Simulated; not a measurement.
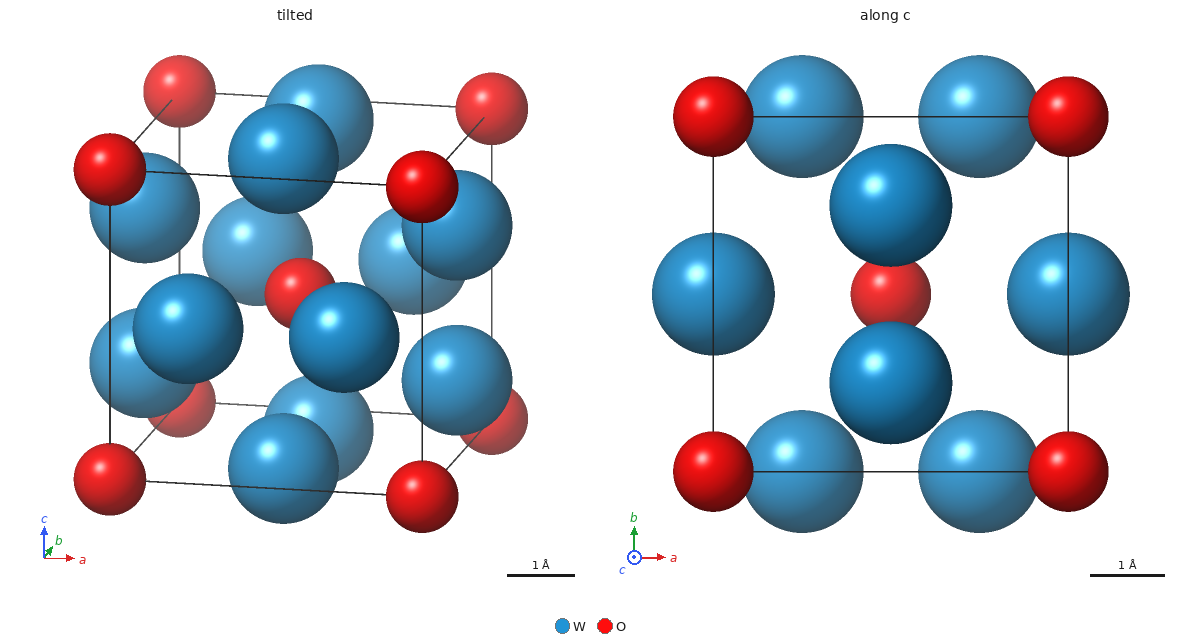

A spheres-only rendering, viewed slightly off an axis and along the c axis. One conventional unit cell is framed, with atoms on its boundary repeated.

W3O, space group Pm-3n (No. 223), a = 4.83 Å, b = 4.83 Å, c = 4.83 Å, α = 90.00°, β = 90.00°, γ = 90.00°.

All computed values are from DFT PBEsol, scalar-relativistic, plane waves, PAW. Settings: wavefunction cutoff 420 eV, k-point mesh 8×8×8, Gaussian smearing of 0.15 eV, no spin polarisation.

### How large a gap does the method give, if there is one?

No gap: in this calculation bands cross the Fermi level.

### State the hydrostatic pressure.

The computed pressure is 0.0 GPa, close to zero.

It derives from a structure listed in the Materials Project. Earlier steps of the study, as a rule a relaxation of our own, may have changed the cell and positions, so they can lie some per cent off the listed ones. The program was used for an electronic-structure calculation on it.

The PBEsol single point behind this (8 atoms in its input) needed 16 s (wall time) on 2 threads of Arm Neoverse N1, with a peak memory of 0.49 GiB. The host was shared, so the time is rough. The program was a development build.
